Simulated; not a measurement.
Run report: CaCuO$_{2}$, single-point calculation (part 1 of 2)

The run: single-point calculation of CaCuO$_{2}$ (4 atoms in the cell). Method and program: DFT LDA+U, scalar-relativistic, plane waves, PAW, Ueff = 1 eV on Cu atom 2 d, spin-polarised.

The structure derives from an entry of the Crystallography Open Database. It belongs to a series of runs on one base structure; here: random orbitals: harmonics, high filling.

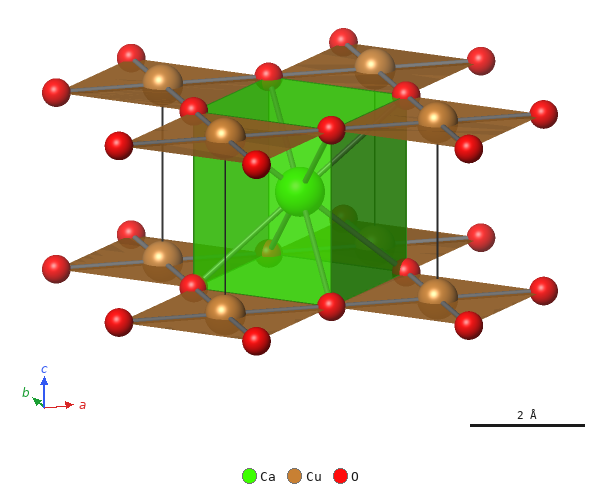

Fig. 1: The structure as given in the input (polyhedral view of the cell of the calculation, seen slightly off an axis; polyhedra are completed across the faces of the cell).

Key numbers:

- outcome: converged
- space group (tolerance 0.01 Å): P4/mmm (123)
- electrons treated: 41
- free energy: −9440.9935 eV
- Fermi energy: 9.397 eV
- gap on the k-point mesh: none (metallic)
- net moment of the cell: 0.00 μB
- integrated absolute moment: 0.00 μB
- pressure: −12.87 GPa
- largest force (length of the vector): under 0.001 eV/Å
- hardware: 2 threads of Intel Xeon (Sapphire Rapids), 16 GiB of memory available, shared host
- wall time: 5.5 s (CPU time 9.4 s)
- peak memory: 0.44 GiB

Warnings of the run: starting moments were lost or changed; the typed occupations were not kept. The cell is under a tension of 12.9 GPa at this level, so it is not at its volume of zero pressure.

Input:
```yaml
crystal:
  lattice:
    - [3.89699996, 0.0, 0.0]
    - [0.0, 3.89699996, 0.0]
    - [0.0, 0.0, 3.21099997]
  atoms:
    - { symbol: Ca, position: [0.5, 0.5, 0.5] }
    - { symbol: Cu, position: [0.0, 0.0, 0.0], spin: 1.0 }
    - { symbol: O, position: [0.0, 0.5, 0.0] }
    - { symbol: O, position: [0.5, 0.0, 0.0] }
basis:
  ecutwfc: 420
  ecutrho_ratio: 4
kpoints:
  mp_grid: { grid: [5, 5, 6] }
hamiltonian:
  xc: lda
  hubbard:
    sites:
      - { site: 1, l: d, u_eff: 1.0, starting_ns: [{ spin: up, occupation_matrix: s1up }, { spin: down, occupation_matrix: s1down }] }
    occupation_matrices:
      s1up:
        matrix:
          - [0.97, 0.0, 0.0, 0.0, 0.0]
          - [0.0, 0.97, 0.0, 0.0, 0.0]
          - [0.0, 0.0, 0.97, 0.0, 0.0]
          - [0.0, 0.0, 0.0, 0.97, 0.0]
          - [0.0, 0.0, 0.0, 0.0, 0.97]
      s1down:
        matrix:
          - [0.97, 0.0, 0.0, 0.0, 0.0]
          - [0.0, 0.97, 0.0, 0.0, 0.0]
          - [0.0, 0.0, 0.97, 0.0, 0.0]
          - [0.0, 0.0, 0.0, 0.02, 0.0]
          - [0.0, 0.0, 0.0, 0.0, 0.97]
    ns_hold: { iters: 5 }
scf:
  occupations: { method: gaussian, width: 0.05 }
  lower_state_search: "off"
  max_iter: 150
output:
  forces: true
  stress: true
  eigenvalues: true
  populations: true
  hubbard: { sites: [{ site: 1, l: d }] }
  write_density: true
  write_potential: true
  elf: true
  volumetric_format: npy
magnetization:
  spin_polarized: true
```

Launch command:
```bash
dft run input.yaml --threads 2 --pin off --max-ram 3072MiB --backend cpu --events-out ev --progress --plain --runs-dir out
```

What the program printed:
```
Ca: projections on atomic orbitals take those of the free atom [Ne] 3s2 3p6 4s2, of charge +0.00 (hamiltonian.pseudopotentials.projection_atoms); the dataset's partial waves leave at most 2.9e-7 of an orbital's norm unspanned inside its sphere
Cu: projections on atomic orbitals take those of the free atom [Ne] 3s2 3p6 3d10 4s1, of charge +0.00 (hamiltonian.pseudopotentials.projection_atoms); the dataset's partial waves leave at most 2.0e-6 of an orbital's norm unspanned inside its sphere
O: projections on atomic orbitals take those of the free atom [He] 2s2 2p4, of charge +0.00 (hamiltonian.pseudopotentials.projection_atoms); the dataset's partial waves leave at most 1.9e-8 of an orbital's norm unspanned inside its sphere
Engine: dft, x86_64-unknown-linux-gnu
Pseudopotentials: kind: paw
Pseudopotential: Ca, paw, valence charge 10, recommended cutoff 420 eV (normal), Ca.paw
Pseudopotential: Cu, paw, valence charge 19, recommended cutoff 420 eV (normal), Cu.paw
Pseudopotential: O, paw, valence charge 6, recommended cutoff 420 eV (normal), O.paw
Functional definition: SPW92
  exchange = slater_x
  correlation = pw_c
Crystal: 4 atoms, lattice volume = 48.764 Å³
Basis set: ecut = 420 eV, 979 PW (Γ)
Bands: 26, of which v1, the nominal top of the filled ones, is band 21 counted from 1 (20 counted from 0)
Symmetry: 16 space group operations
Space group: P4/mmm (ITA 123), of the structure as read, at distance tolerance 3.7e-5 Å
Magnetic group: BNS 123.339 (UNI 999), of the structure as read, at distance tolerance 3.7e-5 Å
k-points: 24 of 150
Non-local potential: Ca, projectors of the file, l = 0: 3, l = 1: 2, l = 2: 2
Non-local potential: Cu, projectors of the file, l = 0: 3, l = 1: 2, l = 2: 3, l = 3: 1
Non-local potential: O, projectors of the file, l = 0: 2, l = 1: 2, l = 2: 1
PAW form: soft (Blöchl's): semilocal exchange-correlation on the pseudo side does not see the compensation charge
PAW frozen core: Ca, regenerated for the run's functional, and the local potential with it (the file was generated under x = pbe(κ = 0.804, μ = 0.2195149727645171), c = pbe(β = 0.06672455060314922))
PAW frozen core: Cu, regenerated for the run's functional, and the local potential with it (the file was generated under x = pbe(κ = 0.804, μ = 0.2195149727645171), c = pbe(β = 0.06672455060314922))
PAW frozen core: O, regenerated for the run's functional, and the local potential with it (the file was generated under x = pbe(κ = 0.804, μ = 0.2195149727645171), c = pbe(β = 0.06672455060314922))
PAW one-centre angular grid: Ca, 110 points (default); XC on 64 Gauss nodes
PAW one-centre angular grid: Cu, 590 points (default); XC on 64 Gauss nodes
PAW one-centre angular grid: O, 110 points (default); XC on 64 Gauss nodes
Initial density: superposition of atomic densities (chi_scale 0.1, normalization cell, long waves kept (reshape's long-wave potential 0.00 eV rms))
Starting moments: Σ|m| = 1 μB on 1 of 4 sites
Initial wavefunctions: pseudopotential atomic-orbital guess
Functional: x = slater, c = lda
```
